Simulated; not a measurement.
## GaSe: band-structure calculation

- system: GaSe (slab, 4 atoms in the cell)
- method: DFT PBE+D3(BJ), scalar-relativistic, plane waves, PAW, no spin polarisation

The structure derives from a Materials Project entry. It belongs to a series of runs on one base structure; here: field of +0.10 V/A along the normal, atoms held. Figures and captions count atoms from 1; the log counts them from 0 in places.

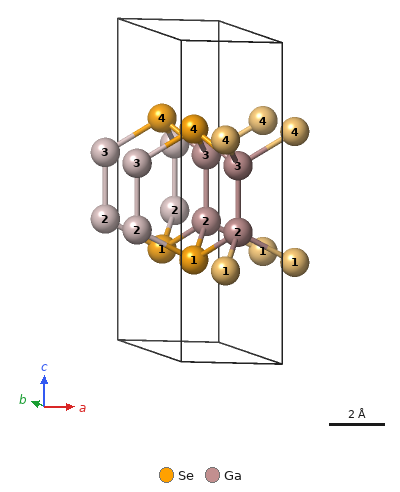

Fig. 1: The input geometry (ball-and-stick view of the 1 × 2 repeat of the cell, with the vacuum cut short, seen slightly off an axis; neighbours outside the cell are drawn fainter; atoms are numbered from 1 in the order of the input).

## The input
```yaml
crystal:
  lattice:
    - [3.7701327004, 0.0, 0.0]
    - [-1.8850663502, 3.2650306941, 0.0]
    - [0.0, 0.0, 35.5909627654]
  atoms:
    - { symbol: Se, position: [0.3333333333, 0.6666666667, 0.4324588079] }
    - { symbol: Ga, position: [0.6666666667, 0.3333333333, 0.4656594964] }
    - { symbol: Ga, position: [0.6666666667, 0.3333333333, 0.5343699537] }
    - { symbol: Se, position: [0.3333333333, 0.6666666667, 0.5675699562] }
  periodic: [true, true, false]
basis:
  ecutwfc: 420
kpoints:
  mp_grid: { grid: [12, 12, 1] }
  band_path:
    path:
      - [0, 0, 0]
      - [0.5, 0, 0]
      - [0.3333333333333, 0.3333333333333, 0]
      - [0, 0, 0]
    npoints: 8
hamiltonian:
  xc: pbe
  dispersion: d3bj
scf:
  occupations: { method: gaussian, width: 0.02 }
output:
  forces: true
  stress: true
  eigenvalues: true
  write_density: true
  write_potential: true
  elf: true
  volumetric_format: npy
efield:
  axis: 3
  amplitude: 0.1
```

Command:
```bash
dft run input.yaml --threads 2 --pin off --max-ram 5120MiB --backend cpu --events-out ev --progress --plain --runs-dir out
```

## What the program printed
```
Engine: dft, x86_64-unknown-linux-gnu
Pseudopotentials: kind: paw
Pseudopotential: Se, paw, valence charge 16, recommended cutoff 420 eV (normal), Se.paw
Pseudopotential: Ga, paw, valence charge 13, recommended cutoff 420 eV (normal), Ga.paw
Functional definition: PBE
  parameter kappa = 0.804
  parameter beta = 0.06672455060314922
  exchange = pbe_x(kappa = kappa, mu = beta*pi^2/3)
  correlation = pbe_c(beta = beta)
Crystal: 4 atoms, lattice volume = 438.110 Å³
Basis set: ecut = 420 eV, 8603 PW (Γ), exchange–correlation on 54×54×480 points (8 copies of the dense FFT grid, shifted against one another)
Bands: 35, of which v1, the nominal top of the filled ones, is band 29 counted from 1 (28 counted from 0)
Symmetry: 6 space group operations
k-points: 19 of 144 (time reversal used)
Non-local potential: Se, projectors of the file, l = 0: 2, l = 1: 2, l = 2: 3, l = 3: 1
Non-local potential: Ga, projectors of the file, l = 0: 2, l = 1: 2, l = 2: 3, l = 3: 1
PAW form: soft (Blöchl's): semilocal exchange-correlation on the pseudo side does not see the compensation charge
PAW one-centre angular grid: Se, 590 points (default); XC on 64 Gauss nodes
PAW one-centre angular grid: Ga, 590 points (default); XC on 64 Gauss nodes
Initial density: superposition of atomic densities (neutral atoms: chi_scale 0, normalization atom, screened)
Initial wavefunctions: pseudopotential atomic-orbital guess
Functional: x = pbe(κ = 0.804, μ = 0.2195149727645171), c = pbe(β = 0.06672455060314922)
iter 1 solved again at ethr=1.91e-3 eV; its pass at ethr=3.10e-3 eV (dr2=1.11e0 eV) is discarded
SCF iter   1: F=—  HF=-18507.695036 eV  |F-HF|=—  |Δ(HF+E_count)|=         —  Δρ=1.55e-2  dr2=1.12e0  ethr=1.91e-3  p=0.048 e·Å  V_vac-E_F(+/−)=6.17/4.97 eV  ⟨swp⟩=1.0  Hψ=4714  notcnv=0
efield: sawtooth ramp at fractional position 0.7781 (placed from the atoms, in the widest stretch of the axis that holds none; the zero of the levels goes with the place), width 0.4438; the density the first Hamiltonian is built on has a dipole p = 0.048 e·Å; `efield.dipole_correction` is off, so that where the cell repeats along the axis the dipole's images put a field D = 1.99e-2 V/Å through it; the planar-averaged density in the ramp window peaks in size at 1.2e-5 e/Å³
preconditioner: auto → Resta (q_TF=auto, 1.948 Å⁻¹)  ε∞=1.6  [insulator: Δε(μ)=2.128 eV  Ē_g=14.205 eV  σ=0.020 eV  W_gap=1.00  n_scr=40 (ndim 8)  ℏωp=10.9 eV  f_vac=0.757  D(μ)=0.00/eV (n_scr^D=0)  ε∞_Penn≈1.6  vacuum switching on, ρ_ref=1.5e-2 e/Å³]
SCF iter   2: F=—  HF=-18507.474321 eV  |F-HF|=—  |Δ(HF+E_count)|=   2.21e-1  Δρ=7.88e-3  dr2=2.47e-1  ethr=1.91e-3  p=0.042 e·Å  V_vac-E_F(+/−)=5.86/4.57 eV  ⟨swp⟩=4.1  Hψ=1313  notcnv=0
SCF iter   3: F=—  HF=-18507.462622 eV  |F-HF|=—  |Δ(HF+E_count)|=   1.17e-2  Δρ=3.75e-3  dr2=1.32e-1  ethr=4.26e-4  p=0.055 e·Å  V_vac-E_F(+/−)=5.29/4.18 eV  ⟨swp⟩=3.3  Hψ=1399  notcnv=0  defer=19
SCF iter   4: F=—  HF=-18507.445963 eV  |F-HF|=—  |Δ(HF+E_count)|=   1.67e-2  Δρ=1.12e-3  dr2=2.15e-2  ethr=2.28e-4  p=0.033 e·Å  V_vac-E_F(+/−)=5.54/4.12 eV  ⟨swp⟩=3.9  Hψ=1199  notcnv=0  defer=19
SCF iter   5: F=—  HF=-18507.447387 eV  |F-HF|=—  |Δ(HF+E_count)|=   1.42e-3  Δρ=7.66e-4  dr2=2.85e-2  ethr=3.71e-5  p=0.063 e·Å  V_vac-E_F(+/−)=5.28/4.30 eV  ⟨swp⟩=4.0  Hψ=1108  notcnv=0  defer=19
SCF iter   6: F=—  HF=-18507.444667 eV  |F-HF|=—  |Δ(HF+E_count)|=   2.72e-3  Δρ=3.45e-4  dr2=2.93e-3  ethr=3.71e-5  p=0.051 e·Å  V_vac-E_F(+/−)=5.35/4.19 eV  ⟨swp⟩=2.8  Hψ=830  notcnv=0  defer=19
SCF iter   7: F=—  HF=-18507.444475 eV  |F-HF|=—  |Δ(HF+E_count)|=   1.92e-4  Δρ=9.46e-5  dr2=1.00e-4  ethr=5.06e-6  p=0.047 e·Å  V_vac-E_F(+/−)=5.38/4.16 eV  ⟨swp⟩=2.1  Hψ=949  notcnv=0  defer=19
SCF iter   8: F=—  HF=-18507.444503 eV  |F-HF|=—  |Δ(HF+E_count)|=   2.81e-5  Δρ=3.48e-5  dr2=3.82e-6  ethr=1.73e-7  p=0.046 e·Å  V_vac-E_F(+/−)=5.39/4.16 eV  ⟨swp⟩=3.0  Hψ=1266  notcnv=0  defer=19
SCF iter   9: F=—  HF=-18507.444525 eV  |F-HF|=—  |Δ(HF+E_count)|=   2.21e-5  Δρ=2.10e-5  dr2=2.34e-6  ethr=6.58e-9  p=0.046 e·Å  V_vac-E_F(+/−)=5.39/4.16 eV  ⟨swp⟩=2.7  Hψ=1412  notcnv=0  defer=19
SCF iter  10: F=—  HF=-18507.444524 eV  |F-HF|=—  |Δ(HF+E_count)|=   1.52e-6  Δρ=4.99e-6  dr2=1.67e-7  ethr=4.04e-9  p=0.046 e·Å  V_vac-E_F(+/−)=5.39/4.16 eV  ⟨swp⟩=2.7  Hψ=1242  notcnv=0  defer=19
SCF iter  11: F=-18507.444524 eV  HF=-18507.444524 eV  |F-HF|=2.73e-8  |Δ(HF+E_count)|=   4.60e-8  Δρ=3.03e-6  dr2=3.45e-8  ethr=1.72e-10  p=0.046 e·Å  V_vac-E_F(+/−)=5.39/4.16 eV  ⟨swp⟩=22.8  Hψ=6690  notcnv=0
SCF 1 converged in 11 iterations: F = -18507.444524 eV  dr2 = 3.45e-8
  Residual-converged pass: ⟨swp⟩=1.1  Hψ=742  notcnv=0  max |occ|·‖R‖ = 7.0e-9 eV (tolerance 1.0e-8 eV)  dr2=3.45e-8  dr2_onsite=2.17e-8  max |Δocc| = 0.0e0
  greatest PAW one-centre occupation: 1.000 electrons in one spin orbital (limit 2), on the Se atom at site 3 (counted from 0), in its partial waves of l = 2
```

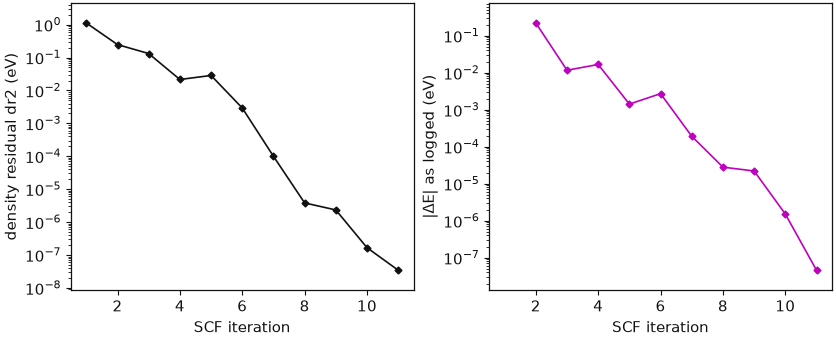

Fig. 2: Convergence of the self-consistent field: density residual dr2 and size of the energy change against the SCF iteration. The residual falls almost steadily, with no more than small rises.

```
NSCF: frozen V_eff on 25 k-points
efield: sawtooth ramp at fractional position 0.7781 (kept from the solve that this one continues, or follows in the run), width 0.4438; the density the first Hamiltonian is built on has a dipole p = 0.046 e·Å; `efield.dipole_correction` is off, so that where the cell repeats along the axis the dipole's images put a field D = 1.91e-2 V/Å through it; the planar-averaged density in the ramp window peaks in size at 1.2e-5 e/Å³
SCF converged after 11 iterations
Free energy (F): -18507.444524 eV
Harris-Foulkes:  -18507.444524 eV  (|F-HF|=2.73e-8)
Internal energy: -18507.444524 eV  (E = F + TS)
E sigma→0 (E₀):  -18507.444524 eV
Fermi energy:    -4.805926 eV
Dipole field:    D = 0.019042 V/Å  (p = 0.046103 e·Å, saw-weighted)
Work function:   not extracted (applied field tilts the vacuum); planar V_es + V_field profile in the machine report
Levels:          The Fermi level and band energies are counted from a zero that moves with the ramp; work functions are not
--- Per-component energies (eV) ---
  E_band       = -1647.141586
  E_kinetic    = 467.306066
  E_local      = -171874.761093  (includes V_loc(G=0)·N_el)
  E_nonlocal   = -342.244643
  E_hartree    = 85398.970323
  E_xc         = -346.008208
  E_vxc        = -311.406938  (∫ρ·V_xc dr)
  E_paw        = -7799.913990  (= ΣΔE_a)
  E_vpaw       = -383.958148  (= ΣTr[D̂ρ^β])
  E_aug_tail   = -0.001385  (compensation charges beyond the density's cutoff)
  E_efield     = -0.004610  (sawtooth field / dipole correction)
  E_vefield    = -0.004579  (∫n·V_field dr)
  E_ewald      = 75990.096456
  E_disp       = -0.883440  (pairwise vdW)
  E_smearing   = -0.000000  (= −TS)
  E_closure    = -0.000000  (closes the sum)
  Σ components = -18507.444524   (vs F -18507.444524, Δ=0.00e0)
--- Forces (eV/Å), atoms counted from 1 ---
  atom   1  Se    -0.00000000     0.00000000    -0.01536479
  atom   2  Ga     0.00000000    -0.00000000     0.01405592
  atom   3  Ga     0.00000000    -0.00000000     0.01610506
  atom   4  Se    -0.00000000     0.00000000    -0.01475952
  max |Σ_I F_I| component: 3.67e-5 eV/Å
--- 2D stress c σ (N/m, compression-positive) ---
        0.003651       0.000000       0.000000
        0.000000       0.003651       0.000000
        0.000000       0.000000       0.000000
  P = ½ c Tr σ = 0.0037 N/m
--- Band table (eV; the first three rows and the last of 19) ---
  k-point 0: bands = ["-52.7309", "-52.7309", "-52.7027", "-52.7027", "-52.6898", "-52.6898", "-52.6750", "-52.6618", "-52.6618", "-52.6471", "-20.1626", "-20.0419", "-20.0419", "-19.9874", "-19.9874", "-19.9744", "-19.9744", "-19.8273", "-19.8273", "-19.8213", "-19.0972", "-18.8797", "-11.8882", "-9.1831", "-6.3533", "-6.3533", "-6.2239", "-6.2239", "-5.9338", "-3.7815", "-2.8015", "-1.0182", "-1.0182", "-0.6917", "-0.1715"]
  k-point 1: bands = ["-52.7309", "-52.7309", "-52.7027", "-52.7026", "-52.6898", "-52.6898", "-52.6750", "-52.6618", "-52.6618", "-52.6471", "-20.1629", "-20.0606", "-20.0409", "-20.0024", "-19.9854", "-19.9810", "-19.9718", "-19.8497", "-19.8278", "-19.7910", "-19.0167", "-18.8070", "-11.8512", "-9.1901", "-6.9243", "-6.7651", "-6.4722", "-6.3284", "-5.8529", "-3.3041", "-2.3629", "-1.3509", "-0.8883", "-0.5930", "-0.1209"]
  k-point 2: bands = ["-52.7309", "-52.7307", "-52.7027", "-52.7025", "-52.6898", "-52.6898", "-52.6749", "-52.6618", "-52.6618", "-52.6470", "-20.1674", "-20.0983", "-20.0466", "-20.0389", "-19.9858", "-19.9796", "-19.9646", "-19.8630", "-19.8291", "-19.7620", "-18.7962", "-18.6044", "-11.7711", "-9.3297", "-7.9052", "-7.5895", "-6.7648", "-6.5894", "-5.8462", "-2.7198", "-2.4324", "-1.0586", "-0.6194", "-0.4975", "-0.1258"]
  k-point 18: bands = ["-52.7305", "-52.7304", "-52.7023", "-52.7022", "-52.6899", "-52.6899", "-52.6746", "-52.6619", "-52.6619", "-52.6467", "-20.2443", "-20.1680", "-20.1263", "-20.0510", "-19.9839", "-19.9653", "-19.9410", "-19.8594", "-19.8516", "-19.7078", "-17.5017", "-17.4150", "-12.3400", "-11.3203", "-9.6186", "-9.2244", "-7.9071", "-7.3613", "-7.2059", "-3.2281", "-2.4637", "-1.1335", "-0.2960", "0.9772", "2.3224"]
```

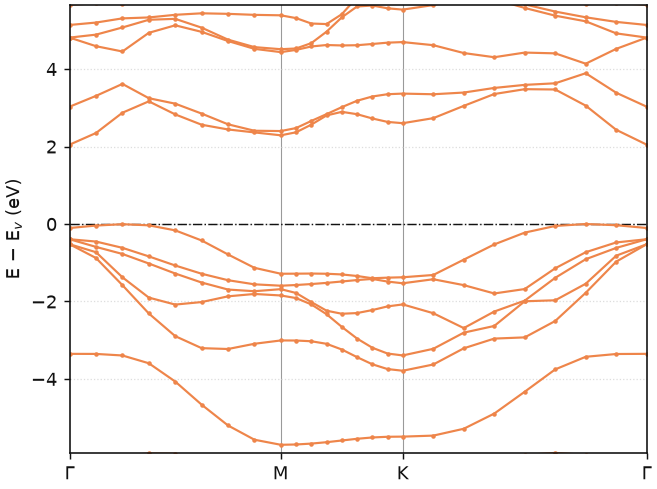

Fig. 3: Band structure along Γ–M–K–Γ, with energies from the valence-band top. There is a gap of 2.05 eV on this path, indirect, from between K and Γ to Γ.

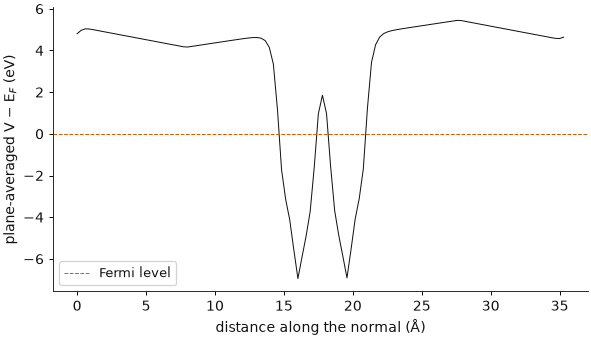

Fig. 4: Plane average of the electrostatic potential energy of an electron across the cell, from the Fermi level.

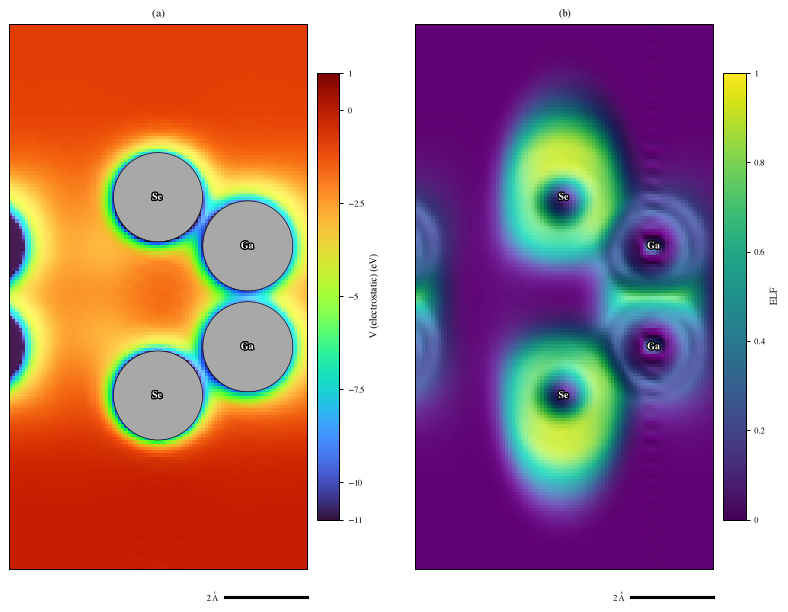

Fig. 5: (a) electrostatic potential (local pseudopotential plus Hartree) felt by an electron; (b) ELF on the (110) plane of the calculation cell, a cut from vacuum to vacuum. Grey discs, where drawn, cover atomic cores. Ga–Ga (2.45 Å): the ELF peaks at about 0.70 between the atoms. Ga–Se (2.48 Å): the ELF is about 0.70 at the midpoint. In a PAW calculation such maps are meaningful between the atoms, not at the nuclei.

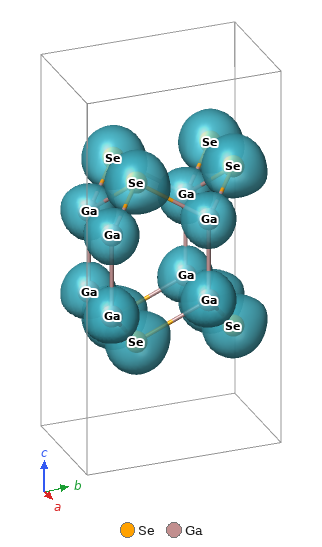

Fig. 6: Isosurface of the valence charge density (pseudo) at 0.6 e/Å³ (cyan), seen slightly off an axis. Sticks mark near contacts. At this value the density breaks into separate islands; it holds about 75 % of the electrons treated as valence (semicore included). It is pinched off along the Ga–Ga (2.45 Å) and Ga–Se (2.48 Å) contacts. On the grid the lowest density along these lines, outside the cores, is 0.45 e/Å³ (Ga–Ga, 2.45 Å) and 0.45 e/Å³ (Ga–Se, 2.48 Å).

## Key numbers

| quantity | value |
| --- | --- |
| outcome | converged |
| electrons treated | 58 |
| free energy | −18507.4445 eV |
| Fermi energy | −4.806 eV |
| gap on the k-point mesh | 2.05 eV |
| gap on the band path | 2.05 eV |
| largest force (length of the vector) | 0.016 eV/Å |
| hardware | 2 threads of Intel Xeon @ 2.50GHz (Skylake/Cascade Lake), 189 GiB of memory available, shared host |
| wall time | 52 s (CPU time 1.7 min) |
| peak memory | 0.76 GiB |
